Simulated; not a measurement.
Given this structure:

```cif
data_structure
_symmetry_space_group_name_H-M 'I m m 2'
_symmetry_Int_Tables_number 44
_cell_length_a 2.9938
_cell_length_b 3.1552
_cell_length_c 4.3480
_cell_angle_alpha 90.000
_cell_angle_beta 90.000
_cell_angle_gamma 90.000
_cell_volume 41.07
loop_
_atom_site_label
_atom_site_type_symbol
_atom_site_symmetry_multiplicity
_atom_site_Wyckoff_symbol
_atom_site_fract_x
_atom_site_fract_y
_atom_site_fract_z
_atom_site_occupancy
Si1 Si 2 a 0.00000 0.00000 0.00000 1
C1 C 2 b 0.00000 0.50000 0.75000 1
```

What would you see if this were drawn?

Answer. The structure is one of SiC. The structure has Imm2 (No. 44) symmetry and a body-centred orthorhombic lattice. With Z = 2, the cell contains 2 Si, 2 C. The Si atoms are each bonded to four C in a tetrahedral arrangement at 1.85 to 1.92 Å. Around each C lie four Si in a tetrahedral arrangement at 1.85 to 1.92 Å. The bonds build a three-dimensional framework.

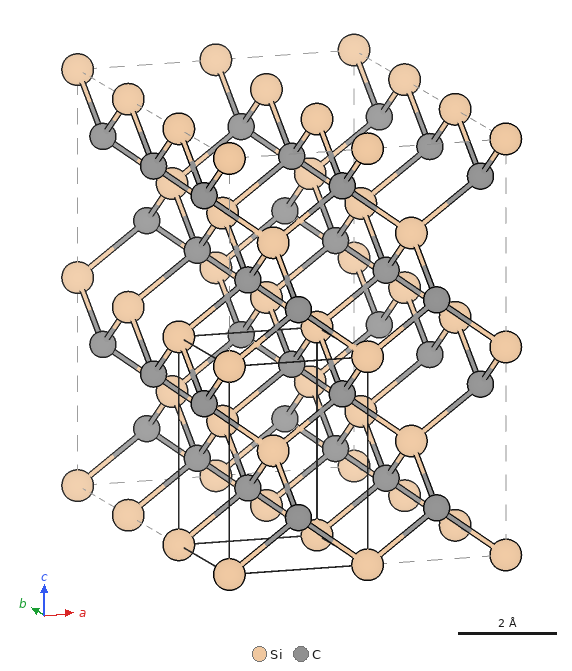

We look at a ball-and-stick model of the crystal slightly off an axis. One conventional unit cell is drawn solid; the view covers 2×3×2 cells. Colours: silicon light orange, carbon grey.

Provenance: a structure as deposited in the Crystallography Open Database. The cell was then strained or its atoms displaced on purpose. It was run through an electronic-structure code as a DFT input.

At this level of theory the run's own cell isn't at rest (compressed, at 6 GPa), so its distances can differ from those at equilibrium, the more so the softer the solid.

Time and hardware: the PBE single point behind this (2 atoms in its input) took 14 s (wall time) on one thread of Intel Xeon at 2.5 GHz (Skylake/Cascade Lake), with a peak memory of 0.38 GiB. Command: `dft run input.yaml --threads 1 --pin off --max-ram 2560MiB --backend cpu --events-out ev --progress --plain --runs-dir out`. The host was shared with other jobs. The program was a development build.
